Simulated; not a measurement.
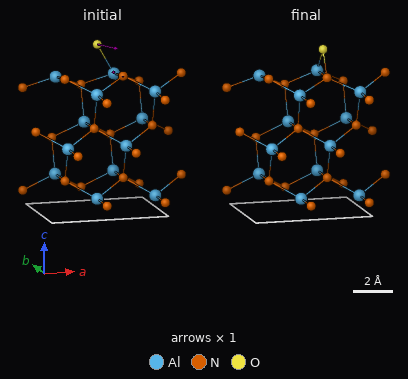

The structure of a slab of composition Al$_{12}$N$_{12}$O (cut from the P6_3mc phase) before (left) and after (right) a constrained relaxation, at one scale. The purple arrows give the displacements, at their true length.

A ball-and-stick model of the cell of the calculation, outlined in the plane, without the vacuum (origin shifted), seen slightly off an axis.

Case: 1 O a cell, anchor, over a hollow Al-N-Al site. The slab is the (1 0 0) face of AlN with O on it. 12 atoms are held fixed.

Computed with DFT PBE+D3(BJ), scalar-relativistic, plane waves, PAW. Settings: plane-wave cutoff 420 eV; k-point mesh 3 × 3 × 1; occupations gaussian; smearing width 0.05 eV; collinear spin; dipole correction; atoms relaxed in a fixed cell; force threshold 0.04 eV/Å; at most 100 steps.

Summarise the run.

The O atom moves most: 1.16 Å at 79° to the normal (−c side). By element the largest moves are O 1.16 Å, Al 0.20 Å, N 0.09 Å. The cell doesn't change. Among the contacts that change: N–O 2.185 → 1.545 Å, Al–O 2.055 → 1.753 Å, Al–N 1.769 → 1.896 Å, Al–N 1.969 → 1.936 Å. Among the angles between lasting bonds that change: N–Al–O 87.8° → 122.1°, N–Al–O 144.7° → 122.1°, N–Al–N 116.4° → 109.3°. The energy falls by 2.443 eV per cell of the calculation in 12 accepted moves (13 points after the start). Largest force component left free by the constraints: 2.3 eV/Å at the start, 0.0064 eV/Å at the end. The line search rejected the trial step at point 11 of the run, counted from 0. The program noted that the starting moments weren't kept.

Limits of the set-up: the periodic images lie only 5.0 Å apart, so the values are limited by the cell's size.

Cost: the PBE+D3(BJ) relaxation behind this (25 atoms in its input) took 15 min (wall time) on 4 threads of Intel Xeon Platinum 8259CL (Skylake/Cascade Lake), with a peak memory of 1.8 GiB. Command: `dft run input.yaml --threads 4 --pin off --max-ram 10240MiB --backend cpu --events-out ev --progress --plain --runs-dir out`. The host was shared with other jobs. The program was a development build.
